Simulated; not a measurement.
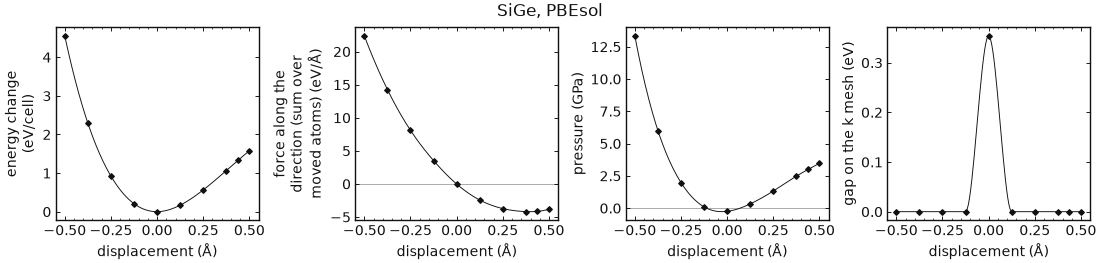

Plotted: energy change, force along the direction (sum over moved atoms), pressure and gap on the k mesh against displacement for SiGe, space group P6_3mc (No. 186).

The given structure:
```xyz
4
Lattice="3.9045 0.0000 0.0000 -1.9522 3.3814 0.0000 0.0000 0.0000 6.4508" Properties=species:S:1:pos:R:3 pbc="T T T"
Si    1.9522    1.1271    5.6419
Si    0.0000    2.2542    2.4165
Ge    1.9522    1.1271    3.2279
Ge    0.0000    2.2542    0.0025
```

Method: all atoms of one element of a crystal moved along a line, all else fixed, by plane-wave density functional theory with PAW datasets, free energies less that of the undisturbed cell, pressure positive in compression; scalar-relativistic. Level: PBEsol, no spin polarisation.

wave cutoff 420 eV; k mesh 12×12×6; occupations Gaussian; smearing width 0.03 eV; k shift (0, 0, 0) (mesh steps); start as given; moved element Si; direction (0, 0, 1) (Cartesian unit vector).

Q: Is the given structure stable along this path?

A: Yes: the energy rises on both sides of the starting structure, which is therefore a minimum along this path.

Q: What does the force along the direction (sum over moved atoms) do across the range?

A: It goes from 22.4 eV/Å at displacement −0.5000 Å to −3.8 eV/Å at 0.5000 Å, not monotonically, with a low of −4.2 eV/Å at 0.3750 Å, and changes sign near 0.00 Å.

Q: Read off the course of the pressure.

A: It goes from 13.3 GPa at displacement −0.5000 Å to 3.5 GPa at 0.5000 Å, not monotonically, with a low of −0.2 GPa at 0.0000 Å, and changes sign near −0.09 Å and 0.05 Å.

Q: Does the gap close anywhere in the range?

A: It is closed at 9 of the 10 points and is largest, 0.354 eV, at 0.0000 Å.

Q: What does the calculation give for the harmonic force constant k (E = k x²/2 near the start)?

A: 24 eV/Å².

Keep in mind: gap closes along the scan on a mesh chosen for the insulator; narrow smearing for a metal; reference crystal is not relaxed.

Run times: 10 of the runs behind this (PBEsol single point; inputs of 4 atoms) took 13 to 31 s of wall time each (median 23 s), on 1 to 2 threads of Intel Xeon Platinum 8259CL (Skylake/Cascade Lake) or Intel Xeon at 2.5 GHz (Skylake/Cascade Lake). Launch command of the longest: `dft run input.yaml --threads 1 --pin off --max-ram 2560MiB --backend cpu --events-out ev --progress --plain --runs-dir out`. The hosts were shared with other jobs. The program was a development build.
